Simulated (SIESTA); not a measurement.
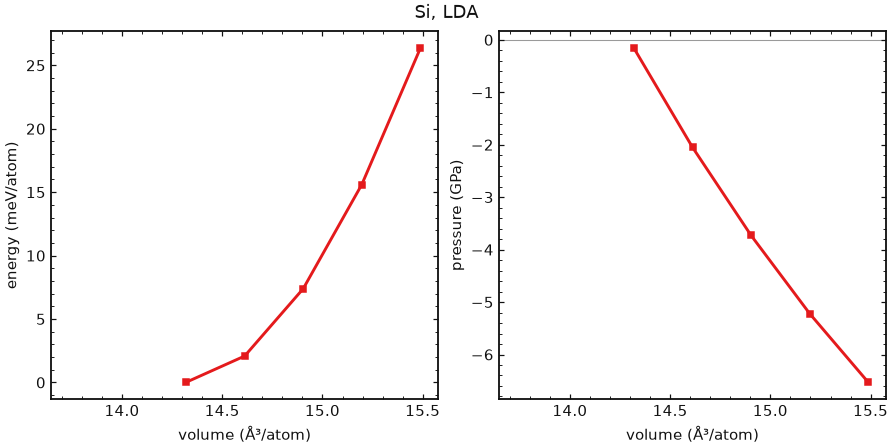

The figure shows the energy and pressure against volume for Si, space group Cmce (No. 64).

Cell as given: a = 5.078 Å, b = 5.078 Å, c = 5.183 Å, α = 90.00°, β = 90.00°, γ = 61.00°; 8 atoms.

Calculation (SIESTA 5.4.2): DFT in numerical atomic orbitals with pseudopotentials, no spin polarisation; energies at scaled volumes of the given cell, shape and fractions fixed, counted from the fit's minimum, third-order Birch-Murnaghan fit. Level: LDA.

```json
{"setting": "k mesh", "value": "4×4×4"}
{"setting": "occupations", "value": "Fermi–Dirac"}
{"setting": "smearing width", "value": "0.05 eV"}
{"setting": "potentials", "value": "PseudoDojo 0.4 standard, converted to PSML, two zetas on semicore shells"}
{"setting": "program settings", "value": "basis DZP, mesh cutoff 500 Ry"}
```

The points at volume 13.73 Å³/atom and 14.03 Å³/atom are left out of the plot. What values does the calculation give there?

```csv
volume (Å³/atom),energy (meV/atom),pressure (GPa)
13.73,7.18,4.26
14.03,1.58,1.94
```

Note: mulliken charges mean little with such far-reaching orbitals; the atomic fractions, and in a volume scan the shape, are frozen while scaling, which makes layered, chain and framework solids too stiff.

Time and hardware: the LDA equation of state behind this (8 atoms in its input) took 17 min (wall time) on one thread of Arm Neoverse V1. The host was shared, so the time is rough.
